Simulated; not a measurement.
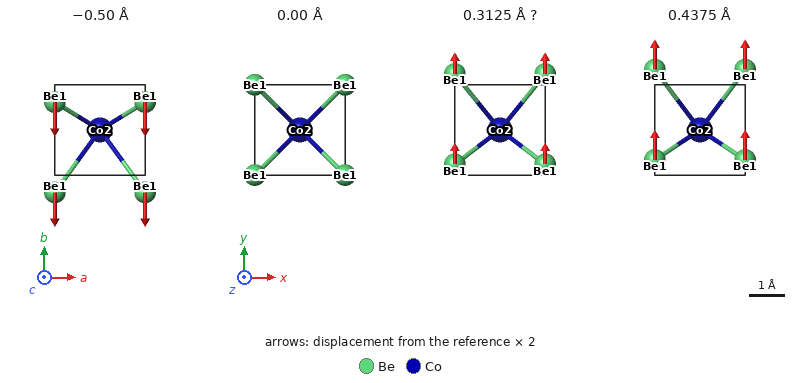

Energy scan for crystalline BeCo (Pm-3m), in which the whole Be sublattice is shifted rigidly, along Cartesian [0 1 0], all else fixed. Style: ball-and-stick. Shown: the cell of the calculation, along the c axis. Red arrows: displacements from the reference.

Level of theory: DFT PBEsol, scalar-relativistic, plane waves, PAW. Set-up: plane-wave cutoff 420 eV; k-point mesh 18 × 18 × 18; occupations gaussian; smearing width 0.15 eV; collinear spin. Energies (free energies at the smearing named) are counted from the cell as listed in its source, which wasn't relaxed.

| displacement (Å) | E − E(ref) (meV/cell) |
| --- | --- |
| −0.5000 | 865 |
| −0.2500 | 227 |
| 0.0000 | 0 |
| 0.0625 | 14 |
| 0.1250 | 57 |
| 0.1875 | 128 |
| 0.3125 | ? |
| 0.3750 | 501 |
| 0.4375 | 673 |

Estimate the missing energy from the other rows, and compare with the calculation.

A straight line between the two neighbours gives 377 meV/cell. A cubic through the four nearest rows (0.1250, 0.1875, 0.3750, 0.4375) gives, with Lagrange weights, (−0.2000)(57) + (0.5000)(128) + (1.0000)(501) + (−0.3000)(673) = 352 meV/cell. The calculation gives 352 meV/cell, so the cubic is right to the digits shown and the straight line 25 meV/cell too high, as the curve bends upwards here.

The whole profile:

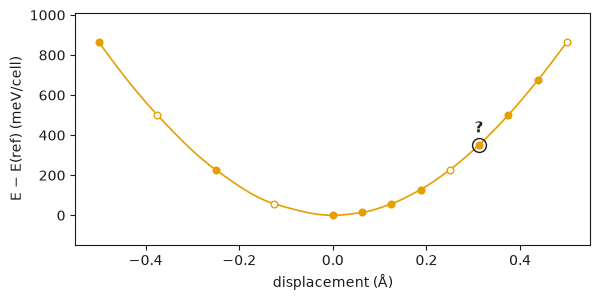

Run times: 9 of the runs behind this (PBEsol single point; inputs of 2 atoms) took 13 to 60 s of wall time each (median 55 s), on one thread of Arm Neoverse V1. Launch command: `dft run input.yaml --threads 1 --pin off --max-ram 2560MiB --backend cpu --events-out ev --progress --plain --runs-dir out`. The hosts were shared, and the program was a development build.
